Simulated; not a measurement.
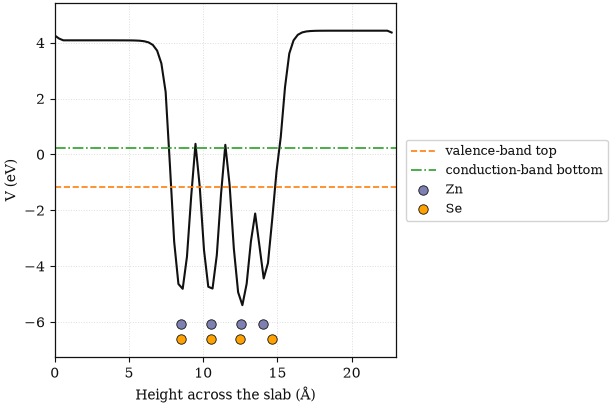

Plane-averaged electrostatic potential energy of an electron across the slab; circles at the bottom mark the heights of the atoms (positions after relaxation). System: a (110) slab cut from ZnSe (F-43m), ended by ZnSe planes, 8 atoms in the cell. Method: DFT PBEsol, scalar-relativistic, plane waves, PAW, no spin polarisation, 7×5×1 k mesh, 420 eV cutoff, Gaussian smearing of 0.05 eV.

From the vacuum level at the right face the ionisation potential is 5.60 eV and the electron affinity 4.20 eV; at the left face they are 5.25 and 3.85 eV. The slab's gap, their difference before rounding, is 1.40 eV. The vacuum levels differ by 0.35 eV, so the slab carries a dipole along its normal. Some atoms were held fixed in the relaxation, which can itself make the faces differ. The outermost atoms are 6.1 Å apart, which leaves 16.8 Å of vacuum in a cell 23.0 Å high.

A run of the PBEsol relaxation behind this (8 atoms in its input) took 38 s on 4 threads of Intel Xeon Platinum 8488C (Sapphire Rapids), with a peak memory of 1.3 GiB. The host was shared, and the program was a development build.
